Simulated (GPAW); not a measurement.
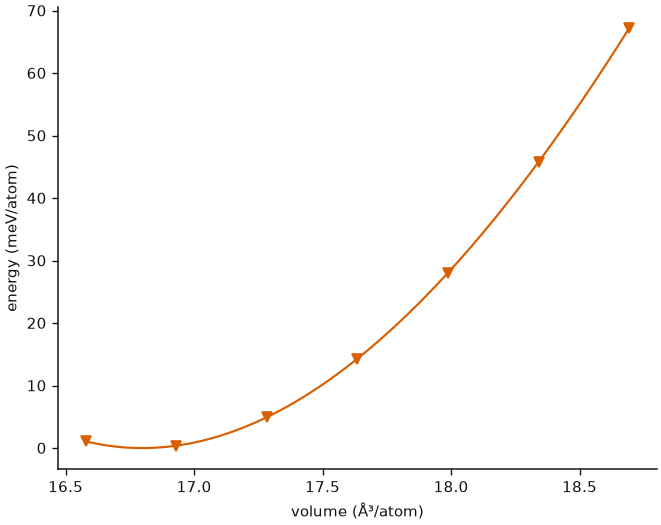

The figure shows the energy against volume.

How it was computed, with GPAW 26.7.0: PAW DFT in plane waves, on a grid or in atomic orbitals, no spin polarisation; energies at scaled volumes of the given cell, shape and fractions fixed, counted from the fit's minimum, third-order Birch-Murnaghan fit. Level: PBEsol.

**For which of these solids was it computed?**
A. Ti, P6_3/mmc (No. 194)
B. CaSe, Fm-3m (No. 225)
C. TePt, R-3m (No. 166)

A, Ti: energy from 0.38 meV/atom to 67.23 meV/atom, V0 16.8 Å³/atom, B0 118 GPa. The others give: TePt, energy from 0.72 meV/atom to 38.81 meV/atom, V0 22.45 Å³/atom, B0 132 GPa; CaSe, energy from 0.06 meV/atom to 21.92 meV/atom, V0 25.41 Å³/atom, B0 51.9 GPa.

For TePt, limits of the calculation: spin-orbit coupling left out, heavy elements; shape and atomic fractions are frozen while scaling, which makes layered, chain and framework solids too stiff.

For Ti, limits of the calculation: shape and atomic fractions are frozen while scaling, which makes layered, chain and framework solids too stiff.

Time and hardware: 3 timed runs behind this (PBEsol equation of state; inputs of 2 to 4 atoms) took 56 s to 5 min of wall time each, on 1 to 4 threads or MPI ranks of Intel Xeon 6975P-C (Granite Rapids). The hosts were shared with other jobs.
